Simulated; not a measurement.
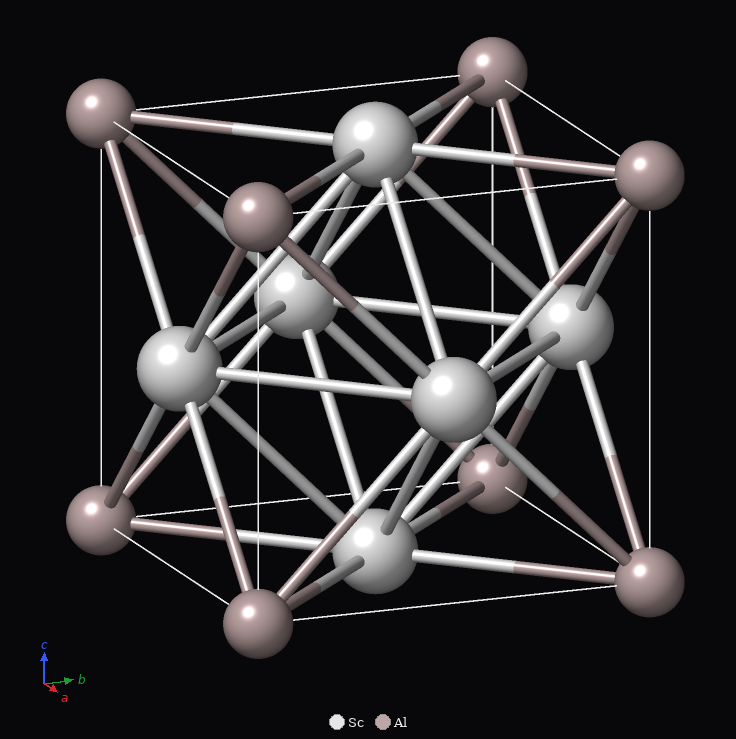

Structure drawing (ball-and-stick), viewed from a general direction. The lines enclose the conventional unit cell; boundary atoms appear with their images.

Sc3Al, space group Pm-3m (No. 221), a = 4.24 Å, b = 4.24 Å, c = 4.24 Å, α = 90.00°, β = 90.00°, γ = 90.00°.

Computational set-up: DFT r2SCAN, scalar-relativistic, plane waves, PAW, wavefunction cutoff 500 eV, k-mesh 10×10×10, Gaussian smearing of 0.1 eV, no spin polarisation.

### Predict the gap.

No gap: in this calculation bands cross the Fermi level.

### State the hydrostatic pressure.

The computed pressure is 10.5 GPa (compressed: it would expand).

Starting structure: a structure listed in the Materials Project. The cell was then strained or its atoms displaced on purpose. A calculation with the program used it as input.

At this level of theory the cell isn't at rest (compressed, at 10 GPa), so its distances can differ from those at equilibrium, the more so the softer the solid.

The r2SCAN single point behind this (4 atoms in its input) took 11 s (wall time) on one thread of Arm Neoverse V2, with a peak memory of 0.52 GiB. The host was shared with other jobs. The program was a development build.
